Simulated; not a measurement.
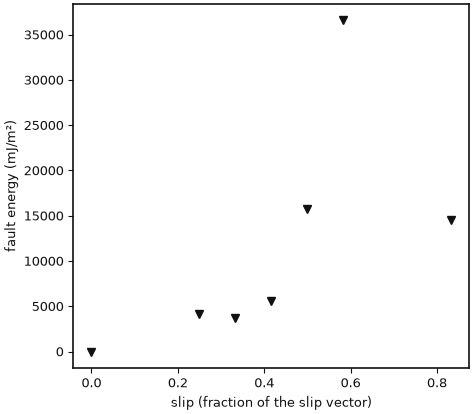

The picture above shows the fault energy against slip for Ta₄C₃, space group R3m (No. 160).

Starting cell:
```yaml
crystal:
  lattice:
    - [-3.10327, 0.00000, 0.00000]
    - [-1.55164, -2.68751, 0.00000]
    - [1.55164, 0.89584, 10.16451]
  atoms:
    - { symbol: Ta, position: [0.37337, 0.37337, 0.18937] }
    - { symbol: Ta, position: [0.62446, 0.62446, 0.94263] }
    - { symbol: Ta, position: [0.20962, 0.20962, 0.69810] }
    - { symbol: Ta, position: [0.79440, 0.79440, 0.45244] }
    - { symbol: C, position: [0.50259, 0.50259, 0.57703] }
    - { symbol: C, position: [0.99602, 0.99602, 0.05730] }
    - { symbol: C, position: [0.08454, 0.08454, 0.32287] }
```

Method: rigid slide of a crystal across a plane by tilting cell vector c, one fault a cell, unrelaxed, by plane-wave density functional theory with PAW datasets, free energies less that of the undisturbed cell; scalar-relativistic. Level: PBEsol, no spin polarisation.

wave cutoff 420 eV; k mesh 14×14×4; occupations Gaussian; smearing width 0.15 eV; k shift (0, 0, 0) (mesh steps); start relaxed; height of the cut 0 (fraction of cell vector c); slip vector (1, 1) (multiples of cell vectors a and b).

The points at slip 0.0833 and 0.1667 are left out of the plot. What values does the calculation give there?

| slip (fraction of the slip vector) | fault energy (mJ/m²) |
| --- | --- |
| 0.0833 | 1415.4 |
| 0.1667 | 3736.1 |

Note: atoms far too close at some points of the scan.

Time and hardware: 9 of the runs behind this (PBEsol single point; inputs of 7 atoms) took 15 to 22 s of wall time each (median 15 s), on 2 threads of Intel Xeon Platinum 8581C (Emerald Rapids). Launch command: `dft run input.yaml --threads 2 --pin off --max-ram 5120MiB --backend cpu --events-out ev --progress --plain --runs-dir out`. The hosts were shared, so the times are rough. The program was a development build.
